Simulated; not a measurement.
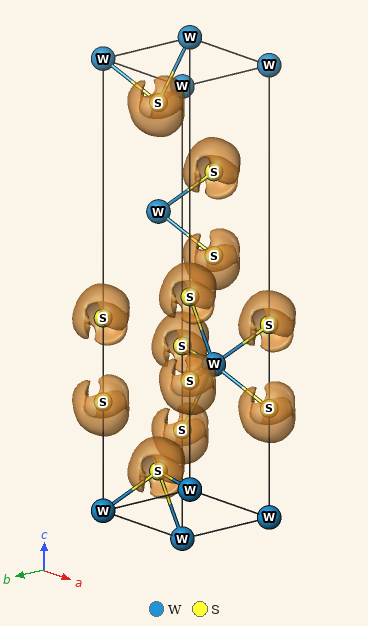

Figure 1: WS$_{2}$. Isosurface of the electron localisation function at 0.8 (orange), seen at an oblique angle. Only the valence region is drawn (cores and ρ < 0.01 e/Å³ removed). Sticks mark near contacts.

Space group R3m; changed on purpose from its base cell (volume × 0.91, shape and atoms relaxed); computed pressure about 7 GPa in this cell.

Method: DFT PBE+D3(BJ), scalar-relativistic, plane waves, PAW.

In a PAW calculation such maps are meaningful between the atoms, not at the nuclei.

What do the ELF domains correspond to?

Answer. The surface consists of six regions wrapped around S (the valence shell of each), counted in one cell of 9 atoms. Any copies at cell faces, edges or corners count once. Along the contacts the grid gives the following. W–S (2.39 Å): the ELF peaks at about 0.85 in the valence shell of S, 0.8 Å from its nucleus, and is about 0.50 at the midpoint.

The PBE+D3(BJ) fixed-volume relaxation behind this (3 atoms in its input) took 3.3 min of wall time on one thread of Arm Neoverse N1, with a peak memory of 0.46 GiB. The host was shared, so the time is rough. The program was a development build.
